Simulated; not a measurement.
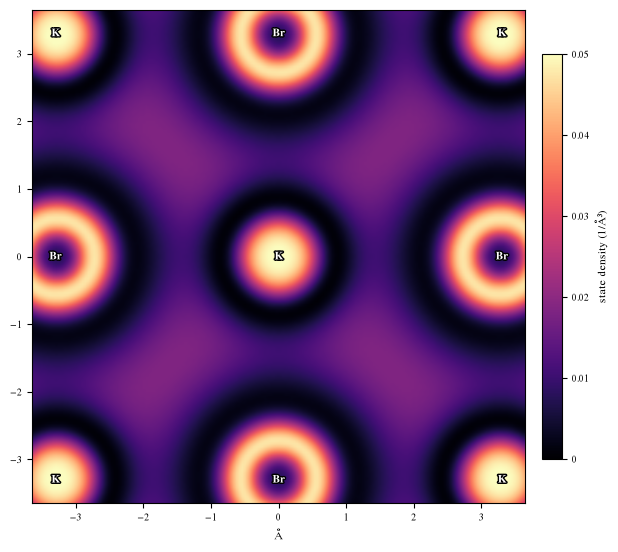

Figure. KBr. Density of the Kohn–Sham states from +4.4 to +5.0 eV about the valence-band maximum (the bottom of the conduction band), scaled to one electron a cell: a map on the (100) plane of the conventional cell.

Space group Fm-3m.

Computed with DFT PBE, scalar-relativistic, plane waves, PAW.

The plotted fields are those of the smooth pseudo-waves, so they aren't physical inside the PAW spheres.

Input

```
crystal:
  lattice:
    - [0.0, 3.3, 3.3]
    - [3.3, 0.0, 3.3]
    - [3.3, 3.3, 0.0]
  atoms:
    - { symbol: K, position: [0.0, 0.0, 0.0] }
    - { symbol: Br, position: [0.5, 0.5, 0.5] }
basis:
  ecutwfc: 420
  fft_grid_basis: typed
kpoints:
  mp_grid: { grid: [8, 8, 8] }
hamiltonian:
  xc: pbe
scf:
  occupations: { method: gaussian, width: 0.05 }
  n_extra_bands: 6
output:
  forces: true
  stress: false
  eigenvalues: true
  bader: false
  write_density: false
  volumetric_format: npy
  band_densities:
    - { e_range: [-2.82, -2.21] }
    - { e_range: [2.21, 2.82] }
    - { e_range: [-3.43, -2.19] }
    - { e_range: [-13.59, -13.19] }
    - { e_range: [-14.72, -14.38] }
  dos:
    e_range: [-30, 8]
    de: 0.02
    method: { smearing: { sigma: 0.03, scheme: gaussian } }
    projected: { site_lists: { Br: [Br], K: [K] } }
checkpoint:
  read: start.run
  write: ck
  compress: false
  write_wavefunctions: false
  write_every: 100000
```

Command:

```sh
dft run input.yaml --threads 2 --pin off --max-ram 5120MiB --backend cpu --events-out ev --progress --plain --runs-dir out
```

The picture shows the conventional cell (a = 6.60 Å, b = 6.60 Å, c = 6.60 Å, α = 90.00°, β = 90.00°, γ = 90.00°).

> Which atoms and orbitals make up these states?

Löwdin projections on the PAW files' atomic orbitals give K 4s (75 %) and Br 4s (20 %). In space (atomic cells sized by Bader volumes) the density divides as Br about 75 % and K about 25 %. The two measures disagree here: the projection uses a minimal set of atomic orbitals, while the spatial cells share out diffuse density by volume.

The run took 0.86 s on 2 threads of Intel(R) Xeon(R) Platinum 8375C CPU @ 2.90GHz (Ice Lake), on a shared host, peak memory 0.39 GiB.
